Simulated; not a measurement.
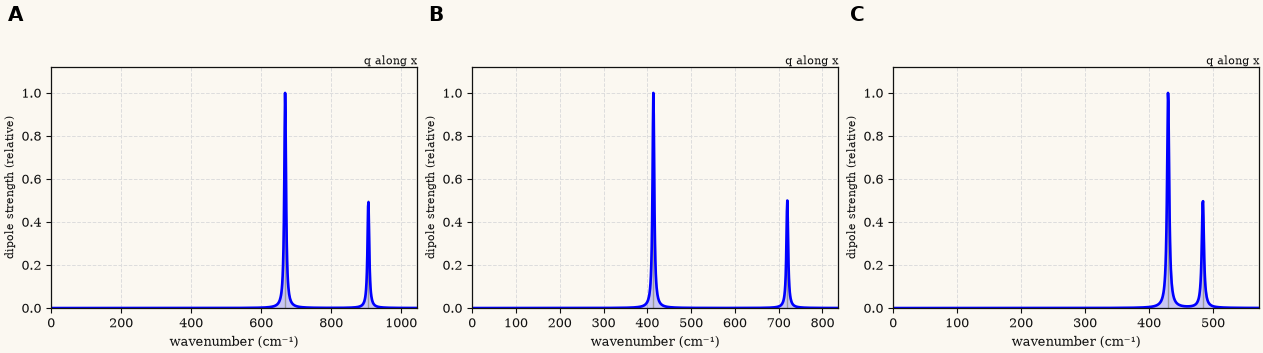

Each panel shows the polar optical modes, transverse and longitudinal, approaching the zone centre along x for one of these solids: AlN, F-43m (No. 216), 10.2 Å³/atom; AlP, F-43m (No. 216), 20.5 Å³/atom; MgO, Fm-3m (No. 225), 8.9 Å³/atom.

Method: optical phonons of an insulator on the approach to the zone centre along x, y and z with the field of polar modes, imaginary frequencies are negative; plane waves with PAW datasets. Level: LDA, no spin polarisation.

### Which panel belongs to which solid?

A is AlN (strongest line at 668.6, highest clear line at 906.3 cm⁻¹); B is MgO (strongest line at 413.9, highest clear line at 719.6 cm⁻¹); C is AlP (strongest line at 429.8, highest clear line at 484.1 cm⁻¹).

For AlP, limits of the calculation: response not fully shown to be converged on the k mesh.

Cost: 3 timed runs behind this (LDA phonon) took 23 to 58 s of wall time each, on one thread of Intel Xeon at 2.5 GHz (Skylake/Cascade Lake) or Intel Xeon at 2.7 GHz. The hosts were shared, so the times are rough. The program was a development build.
